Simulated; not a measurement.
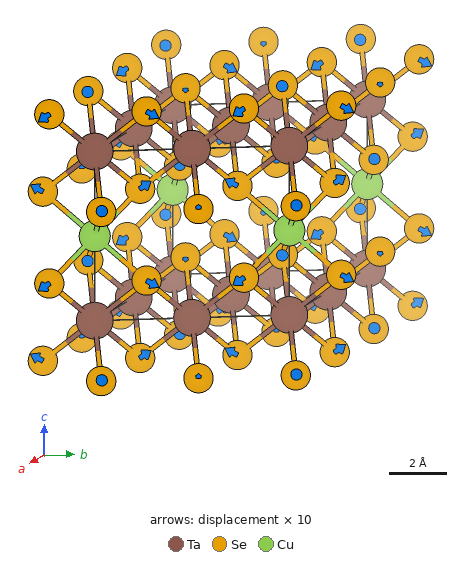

This is a relaxation of solid Ta$_{4}$CuSe$_{8}$ (set up in P-3m1) (coarse preliminary run). The starting structure is drawn; blue arrows show the displacements (the part carried along by the change of the cell is left out), magnified 10 times.

A ball-and-stick model of the cell of the calculation, seen slightly off an axis.

Case: 1 Cu put on empty site 1 of 4 host cells, relaxed.

Computed with an electronic-structure code, DFT PBE+D3(BJ), scalar-relativistic, plane waves, PAW.

The input:
```yaml
crystal:
  lattice:
    - [6.8778514336, 0.0, 0.0]
    - [-3.4389257168, 5.956394065, 0.0]
    - [0.0, 0.0, 6.1480322355]
  atoms:
    - { symbol: Ta, position: [0.0, 0.0, 0.0] }
    - { symbol: Ta, position: [0.0, 0.5, 0.0] }
    - { symbol: Ta, position: [0.5, 0.0, 0.0] }
    - { symbol: Ta, position: [0.5, 0.5, 0.0] }
    - { symbol: Se, position: [0.3333333333, 0.1666666667, 0.7284966922] }
    - { symbol: Se, position: [0.3333333333, 0.6666666667, 0.7284966922] }
    - { symbol: Se, position: [0.8333333333, 0.1666666667, 0.7284966922] }
    - { symbol: Se, position: [0.8333333333, 0.6666666667, 0.7284966922] }
    - { symbol: Se, position: [0.1666666667, 0.3333333333, 0.2715033078] }
    - { symbol: Se, position: [0.1666666667, 0.8333333333, 0.2715033078] }
    - { symbol: Se, position: [0.6666666667, 0.3333333333, 0.2715033078] }
    - { symbol: Se, position: [0.6666666667, 0.8333333333, 0.2715033078] }
    - { symbol: Cu, position: [0.0, 0.0, 0.5] }
basis:
  ecutwfc: 420
kpoints:
  mp_grid: { grid: [3, 3, 4] }
hamiltonian:
  xc: pbe
  dispersion: d3bj
scf:
  occupations: { method: gaussian, width: 0.1 }
output:
  forces: true
  stress: true
  eigenvalues: true
relax:
  adjacent_minimum: "off"
  f_tol: 0.0325
  max_steps: 70
  cell: { stress_tol: 0.24 }
```

Launched with:
```bash
dft run input.yaml --threads 2 --pin off --max-ram 5120MiB --backend cpu --events-out ev --progress --plain --runs-dir out
```

> Which element moves most?

Selenium: up to 0.055 Å, against 0.000 Å for tantalum.

> Describe the change and its energy.

The energy falls by 0.204 eV per cell of the calculation in 3 accepted moves (4 points after the start). The largest force component goes from 0.93 to 0.02 eV/Å. The pressure goes from 2.83 to 0.03 GPa. The SCF was repeated once at an unchanged geometry on a basis and grid sized afresh for the cell, which shifted the energy by 1.6 meV per cell of the calculation at most. The largest moves relative to the cell, 0.055 Å, are those of Se5, Se7, Se8, Se9, Se10 and Se12. Se7 goes along [−1 1 1]. Ta and Cu stay in place. The volume changes by +2.7 %, with a = b 6.878 → 6.946 Å (+1.0 %), c 6.148 → 6.192 Å (+0.7 %). Near-neighbour distances that change, for instance: Se10–Cu13 2.432 → 2.508 Å, Ta1–Se10 2.594 → 2.643 Å, Ta2–Se11 2.594 → 2.604 Å, Ta2–Se10 2.594 → 2.584 Å. The space group stays P-3m1 (No. 164). Cost: 37 s on 2 threads of Intel(R) Xeon(R) Platinum 8488C (Sapphire Rapids), with other jobs on the host, peak memory 0.9 GiB.
